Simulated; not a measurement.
**Run report: CdTe, single-point calculation (part 2 of 2)**

Continued. System: CdTe (slab, 12 atoms in the cell). Method: DFT PBE+D3(BJ), scalar-relativistic, plane waves, PAW, no spin polarisation; cutoff 420 eV, 2×3×1 k-mesh, Gaussian smearing of 0.05 eV. The structure derives from an entry of the Crystallography Open Database. It belongs to a series of runs on one base structure; here: the slab at its places in the relaxed adsorbed structure.

Geometry of the input (Å; fractional positions):
```
9.2159  0.0000  0.0000
0.0000  6.5166  0.0000
0.0000  0.0000  24.1778
Cd 0.2500  0.5000  0.3309
Cd 0.7500  0.5000  0.3309
Te 0.5000  0.2500  0.3309
Te 0.0000  0.2500  0.3309
Cd 0.4993  0.0554  0.4357
Cd -0.0000  0.0556  0.4357
Te 0.7496  0.8012  0.4173
Te 0.2497  0.8012  0.4170
Cd 0.7466  0.4815  0.4941
Cd 0.2507  0.4829  0.4944
Te -0.0012  0.2877  0.5327
Te 0.4990  0.2820  0.5337
```

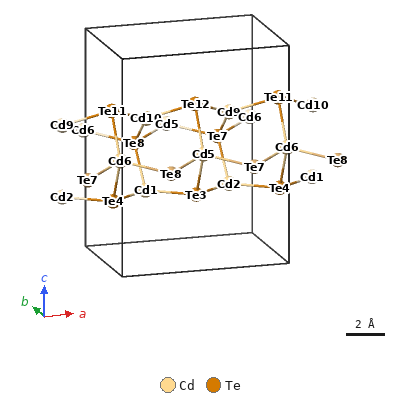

*The input geometry (ball-and-stick view of the cell of the calculation, with the vacuum cut short, seen slightly off an axis; neighbours outside the cell are drawn fainter; atoms are numbered from 1 in the order of the input). An atom can appear more than once, as a periodic image.*

**Output, continued**
```
  k-point 1: bands = ["-103.7285", "-103.7253", "-103.6761", "-103.6742", "-103.5421", "-103.5322", "-64.8589", "-64.8557", "-64.8088", "-64.8066", "-64.7680", "-64.7644", "-64.7446", "-64.7415", "-64.7132", "-64.7114", "-64.6898", "-64.6881", "-64.6195", "-64.6106", "-64.6002", "-64.5919", "-64.5900", "-64.5814", "-37.6143", "-37.6086", "-37.6044", "-37.5988", "-37.5859", "-37.5762", "-37.5663", "-37.5655", "-37.5564", "-37.5555", "-37.3207", "-37.3114", "-37.2873", "-37.2786", "-37.2692", "-37.2660", "-37.2610", "-37.2387", "-37.2178", "-37.2109", "-37.2088", "-37.2082", "-37.2025", "-37.2020", "-37.1212", "-37.1176", "-37.1140", "-37.1104", "-37.0895", "-37.0819", "-12.3141", "-12.1681", "-11.9523", "-11.8385", "-11.7786", "-11.6764", "-9.7422", "-9.7294", "-9.7273", "-9.7120", "-9.6955", "-9.6874", "-9.6820", "-9.6502", "-9.6437", "-9.6249", "-9.6202", "-9.6183", "-9.5978", "-9.5973", "-9.5829", "-9.5782", "-9.5726", "-9.5575", "-9.5356", "-9.5149", "-9.5003", "-9.4594", "-9.4266", "-9.4193", "-9.4074", "-9.2750", "-9.2226", "-9.1423", "-9.0858", "-9.0686", "-5.5821", "-5.3891", "-5.3451", "-5.0836", "-4.7095", "-3.8811", "-3.3100", "-3.2507", "-3.1750", "-2.9608", "-2.7924", "-2.6472", "-2.2711", "-2.2362", "-2.0903", "-2.0464", "-2.0274", "-1.9345", "0.0568", "0.1348", "0.6672", "0.9650", "1.3393", "1.5645", "1.6128", "1.7833", "2.3661", "2.7770", "2.8603", "3.0032", "3.4887", "3.6262", "3.7690", "3.8546", "3.9072", "4.1356", "4.1488", "4.3548", "4.4082", "4.5095"]
  k-point 2: bands = ["-103.7285", "-103.7253", "-103.6761", "-103.6742", "-103.5421", "-103.5322", "-64.8589", "-64.8557", "-64.8088", "-64.8066", "-64.7680", "-64.7644", "-64.7446", "-64.7415", "-64.7132", "-64.7114", "-64.6898", "-64.6881", "-64.6195", "-64.6106", "-64.6002", "-64.5919", "-64.5900", "-64.5814", "-37.6143", "-37.6086", "-37.6044", "-37.5988", "-37.5859", "-37.5762", "-37.5663", "-37.5655", "-37.5564", "-37.5555", "-37.3207", "-37.3114", "-37.2873", "-37.2786", "-37.2692", "-37.2660", "-37.2610", "-37.2387", "-37.2178", "-37.2109", "-37.2088", "-37.2082", "-37.2025", "-37.2020", "-37.1212", "-37.1176", "-37.1140", "-37.1104", "-37.0895", "-37.0819", "-12.2864", "-12.2733", "-11.8909", "-11.8481", "-11.7217", "-11.7159", "-9.7357", "-9.7334", "-9.7180", "-9.7132", "-9.7029", "-9.6979", "-9.6610", "-9.6572", "-9.6286", "-9.6262", "-9.6111", "-9.6097", "-9.6041", "-9.6009", "-9.5888", "-9.5865", "-9.5509", "-9.5490", "-9.5260", "-9.5256", "-9.4862", "-9.4841", "-9.4434", "-9.4358", "-9.4311", "-9.4224", "-9.1968", "-9.1872", "-9.0310", "-9.0264", "-5.3653", "-5.3609", "-4.6378", "-4.6133", "-4.1313", "-4.1140", "-3.7576", "-3.7521", "-3.1676", "-3.1549", "-2.8172", "-2.8158", "-2.7823", "-2.7781", "-2.2700", "-2.2238", "-2.0818", "-2.0603", "0.3299", "0.3325", "1.1728", "1.1844", "1.5140", "1.5430", "1.8718", "1.8796", "2.4163", "2.4220", "2.9229", "2.9311", "3.2495", "3.2567", "3.7028", "3.7061", "3.8232", "3.8367", "4.1163", "4.1186", "4.4055", "4.4171"]
  k-point 3: bands = ["-103.7285", "-103.7253", "-103.6761", "-103.6742", "-103.5421", "-103.5322", "-64.8589", "-64.8557", "-64.8088", "-64.8066", "-64.7680", "-64.7644", "-64.7446", "-64.7415", "-64.7132", "-64.7114", "-64.6898", "-64.6881", "-64.6195", "-64.6106", "-64.6002", "-64.5919", "-64.5900", "-64.5814", "-37.6143", "-37.6086", "-37.6044", "-37.5988", "-37.5859", "-37.5762", "-37.5663", "-37.5655", "-37.5564", "-37.5555", "-37.3207", "-37.3114", "-37.2873", "-37.2786", "-37.2692", "-37.2660", "-37.2610", "-37.2387", "-37.2178", "-37.2109", "-37.2088", "-37.2082", "-37.2025", "-37.2020", "-37.1212", "-37.1176", "-37.1140", "-37.1104", "-37.0895", "-37.0819", "-12.2477", "-12.2346", "-11.9171", "-11.8717", "-11.7299", "-11.7231", "-9.7368", "-9.7348", "-9.7081", "-9.7046", "-9.6953", "-9.6922", "-9.6633", "-9.6608", "-9.6372", "-9.6351", "-9.6153", "-9.6131", "-9.6081", "-9.6049", "-9.5906", "-9.5882", "-9.5583", "-9.5559", "-9.5220", "-9.5184", "-9.4533", "-9.4525", "-9.4436", "-9.4397", "-9.3744", "-9.3730", "-9.1833", "-9.1736", "-9.1235", "-9.1230", "-5.3611", "-5.3500", "-4.7263", "-4.7032", "-4.5751", "-4.5666", "-3.4111", "-3.3959", "-3.3506", "-3.3403", "-2.7486", "-2.7302", "-2.5184", "-2.4937", "-2.2300", "-2.2110", "-2.0550", "-2.0340", "0.3667", "0.3678", "1.2823", "1.3000", "1.4746", "1.4929", "2.0749", "2.0965", "2.8492", "2.8543", "3.2270", "3.2537", "3.5285", "3.5370", "3.6697", "3.6745", "3.8926", "3.8971", "4.1592", "4.1693", "4.3034", "4.3061"]
```

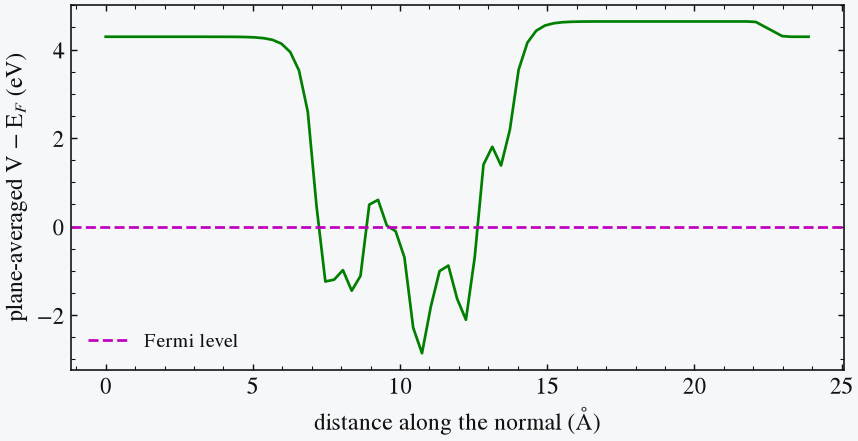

*Plane average of the electrostatic potential energy of an electron across the cell, from the Fermi level.*

The vacuum level lies 4.63 eV above the Fermi level on the upper side and 4.29 eV on the lower.

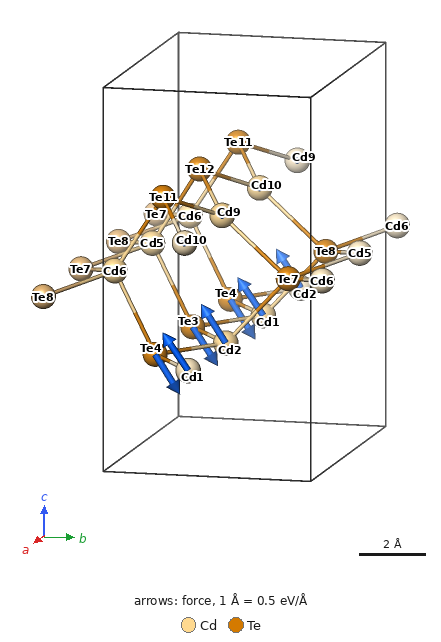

*Forces on the atoms as blue arrows (ball-and-stick view of the cell of the calculation, with the vacuum cut short, seen slightly off an axis; neighbours outside the cell are drawn fainter; atoms are numbered from 1 in the order of the input); the smallest are left out.*

The largest act on Te4 (0.72 eV/Å); Te3 (0.71 eV/Å); Cd1, Cd2 (0.71 eV/Å). The geometry is not a stationary point of this energy.

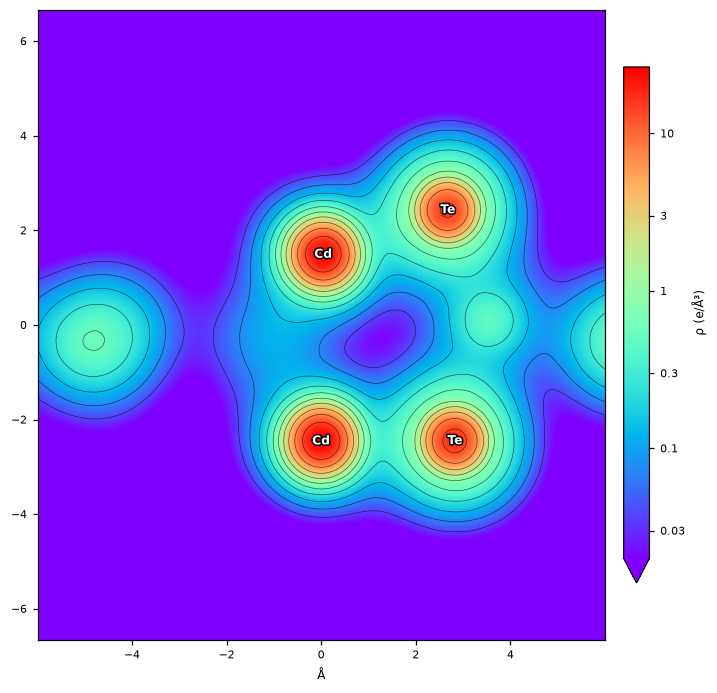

*Valence pseudo-density on the (110) plane of the calculation cell, a cut from vacuum to vacuum.*

Atoms in the plane: Cd and Te. Cd–Te (2.80 Å): ρ is about 0.36 e/Å³ halfway. Cd–Te (2.82 Å): the density is about 0.35 e/Å³ at the midpoint. The density dies away to nearly zero in the vacuum. The plotted fields are those of the smooth pseudo-waves, so they aren't physical inside the PAW spheres.

**Results in brief**

```json
{"quantity": "outcome", "value": "converged"}
{"quantity": "electrons treated", "value": "216"}
{"quantity": "free energy", "value": "−91412.4704 eV"}
{"quantity": "vacuum level above the Fermi level, top face", "value": "4.63 eV"}
{"quantity": "vacuum level above the Fermi level, bottom face", "value": "4.29 eV"}
{"quantity": "Fermi energy", "value": "−0.958 eV"}
{"quantity": "gap on the k-point mesh", "value": "1.17 eV"}
{"quantity": "vacuum level above the Fermi level (upper face)", "value": "4.63 eV"}
{"quantity": "largest force (length of the vector)", "value": "0.724 eV/Å"}
{"quantity": "hardware", "value": "4 threads of Intel Xeon @ 2.50GHz (Skylake/Cascade Lake), 32 GiB of memory available, shared host"}
{"quantity": "wall time", "value": "26 s (CPU time 81 s)"}
{"quantity": "peak memory", "value": "3 GiB"}
```
